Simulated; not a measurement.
# A series of single points on C

System: C (Cmmm, 2 atoms in the cell).
Method: DFT PBEsol+D3(BJ), scalar-relativistic, plane waves, PAW, PAW set soft_1, no spin polarisation.

The 7 runs differ only in the geometry, by an even scaling of the cell at fixed fractional positions. The structure derives from a Materials Project entry.

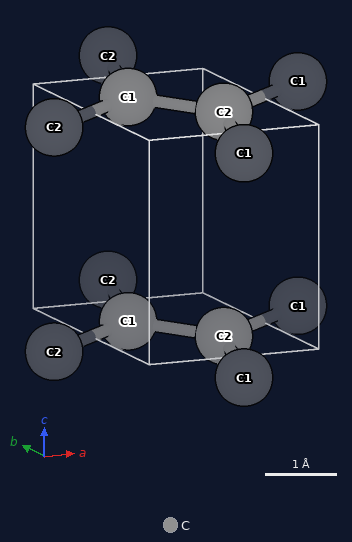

Figure 1. The structure of run 4 (ball-and-stick view of the cell of the calculation, seen at an oblique angle; neighbours outside the cell are drawn fainter; atoms are numbered from 1 in the order of the input).

## Input of run 4
```yaml
crystal:
  lattice:
    - [2.4576582469, 0.0, 0.0]
    - [-1.2288291235, 2.1283944757, 0.0]
    - [0.0, 0.0, 3.5294822413]
  atoms:
    - { symbol: C, position: [0.3380317105, 0.676063421, 0.0] }
    - { symbol: C, position: [0.6619682895, 0.323936579, 0.0] }
basis:
  ecutwfc: 520.0
kpoints:
  mp_grid: { grid: [21, 21, 12] }
hamiltonian:
  xc: pbesol
  pseudopotentials: { kind: paw, paw: { folder: soft_1 } }
  dispersion: d3bj
scf:
  occupations: { method: gaussian, width: 0.15 }
output:
  forces: true
  stress: true
  eigenvalues: true
```

Command:
```bash
dft run input.yaml --threads 1 --pin off --max-ram 2048MiB --backend cpu --events-out ev --progress --plain --runs-dir out
```

Run 2 differs from it as follows:
```diff
-    - [2.4576582469, 0.0, 0.0]
-    - [-1.2288291235, 2.1283944757, 0.0]
-    - [0.0, 0.0, 3.5294822413]
+    - [2.4166153542, 0.0, 0.0]
+    - [-1.2083076771, 2.0928502879, 0.0]
+    - [0.0, 0.0, 3.4705398879]
```

## Results, with one run withheld

```csv
run,volume per atom (Å³),"free energy per atom, from the lowest run given (meV)",pressure (GPa)
1,8.556,52.24,25.45
2,8.776,?,?
3,9.003,6.22,8.15
4,9.231,0.00,0.74
5,9.463,3.84,−5.92
6,9.701,17.26,−11.98
7,9.941,39.27,−17.35
```

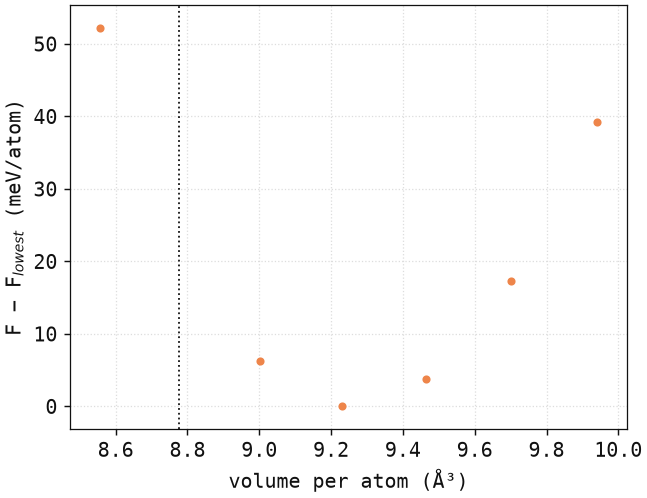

Figure 2. Free energy per atom of the runs given; the dotted line marks run 2.

What should run 2 give?

A cubic polynomial in V^(−2/3) (the Birch–Murnaghan form), fitted to the 6 runs given, misses them by at most 0.02 meV per atom. With x = V^(−2/3) − 0.22617 Å⁻², it reads F = 0.10839 − 478.72 x + 3.5245e+05 x² − 74367 x³ (meV per atom). At run 2 it gives 23.52 meV per atom, and the run itself gives 23.53. The slope of the fit gives a pressure −dF/dV of 16.46 GPa there, and the run prints 16.45 GPa. The fit has its minimum at 9.255 Å³ per atom, where V d²F/dV² gives 279 GPa. Cell shape and fractional positions are held, so this is the stiffness under even scaling; the relaxed bulk modulus wasn't computed.

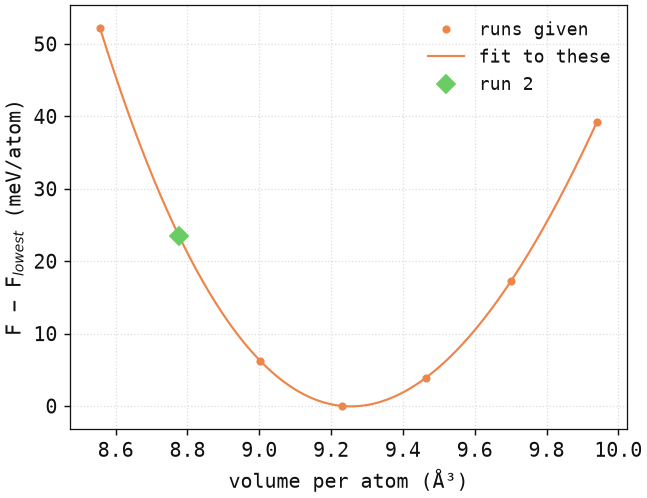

Figure 3. The fit and the withheld run.

## Output, shortened to warnings, some set-up lines, iterations and results (run 2)
```
Warning: [file] the record states the generating functional pbe (its physics header spells it `PBE`), which answers neither for hamiltonian.xc's functional nor for the pbesol family's — results may be inconsistent (PPs are generated against a specific XC)
Basis set: ecut = 520 eV, 475 PW (Γ), exchange–correlation on 36×36×54 points (8 copies of the dense FFT grid, shifted against one another)
Symmetry: 8 space group operations
k-points: 847 of 5292
Initial density: superposition of atomic densities (chi_scale 0.1, normalization cell)
[...]
SCF iter   1: F=—  HF=-494.770485 eV  |F-HF|=—  |Δ(HF+E_count)|=         —  Δρ=1.38e-1  dr2=2.89e0  ethr=3.10e-3  ⟨swp⟩=4.1  Hψ=44653  notcnv=0
SCF iter   2: F=—  HF=-494.105466 eV  |F-HF|=—  |Δ(HF+E_count)|=   6.65e-1  Δρ=8.40e-2  dr2=1.35e0  ethr=3.10e-3  ⟨swp⟩=2.5  Hψ=17737  notcnv=0
SCF iter   3: F=—  HF=-493.484583 eV  |F-HF|=—  |Δ(HF+E_count)|=   6.21e-1  Δρ=9.75e-3  dr2=9.31e-3  ethr=3.10e-3  ⟨swp⟩=2.9  Hψ=16886  notcnv=0
SCF iter   4: F=—  HF=-493.490147 eV  |F-HF|=—  |Δ(HF+E_count)|=   5.56e-3  Δρ=9.09e-4  dr2=2.53e-4  ethr=1.16e-4  ⟨swp⟩=2.2  Hψ=14463  notcnv=0
SCF iter   5: F=—  HF=-493.490231 eV  |F-HF|=—  |Δ(HF+E_count)|=   8.38e-5  Δρ=7.37e-5  dr2=6.74e-7  ethr=3.16e-6  ⟨swp⟩=2.7  Hψ=10215  notcnv=0
SCF iter   6: F=—  HF=-493.490239 eV  |F-HF|=—  |Δ(HF+E_count)|=   8.24e-6  Δρ=1.20e-5  dr2=1.74e-8  ethr=1.25e-9  ⟨swp⟩=7.4  Hψ=40849  notcnv=0
SCF iter   7: F=-493.490239 eV  HF=-493.490239 eV  |F-HF|=2.63e-11  |Δ(HF+E_count)|=   2.18e-9  Δρ=1.35e-6  dr2=2.29e-10  ethr=2.17e-10  ⟨swp⟩=2.3  Hψ=23210  notcnv=0
SCF 1 converged in 7 iterations: F = -493.490239 eV  dr2 = 2.29e-10
SCF converged after 7 iterations
Free energy (F): -493.490239 eV
Harris-Foulkes:  -493.490239 eV  (|F-HF|=2.63e-11)
Internal energy: -493.489786 eV  (E = F + TS)
E sigma→0 (E₀):  -493.490012 eV
Entropy (-TS):   -0.000453 eV (-0.227 meV/atom)
Fermi energy:    7.009033 eV
--- Per-component energies (eV) ---
  E_band       = -18.646859
  E_kinetic    = 180.181357
  E_local      = -320.129773  (includes V_loc(G=0)·N_el)
  E_nonlocal   = 47.816579
  E_hartree    = 103.033995
  E_xc         = -93.966185
  E_vxc        = -116.209363  (∫ρ·V_xc dr)
  E_paw        = -192.814347  (= ΣΔE_a)
  E_vpaw       = -16.373756  (= ΣTr[D̂ρ^β])
  E_aug_tail   = -0.000001  (compensation charges beyond the density's cutoff)
  E_ewald      = -217.441978
  E_disp       = -0.211634  (pairwise vdW)
  E_core_change = 0.042201  (= ΣΔE_core)
  E_smearing   = -0.000453  (= −TS)
  E_closure    = -0.000000  (closes the sum)
  Σ components = -493.490239   (vs F -493.490239, Δ=0.00e0)
--- Forces (eV/Å), atoms counted from 1 ---
  atom   1  C      0.00000000    -2.59028647     0.00000000
  atom   2  C      0.00000000     2.59028647     0.00000000
  max |Σ_I F_I| component: 0.00e0 eV/Å
--- Stress (GPa, compression-positive) ---
       17.977541       0.000000       0.000000
        0.000000      30.950364       0.000000
        0.000000       0.000000       0.413646
  P = ⅓ Tr σ = 16.4472 GPa (164.472 kbar)
```

The program warns: the PAW datasets were made with another functional.

Timing: 7 timed runs behind this (PBEsol+D3(BJ) single point; inputs of 2 atoms) took 18 to 22 s of wall time each (median 19 s), on one thread of Arm Neoverse N1. The hosts were shared with other jobs. The program was a development build.
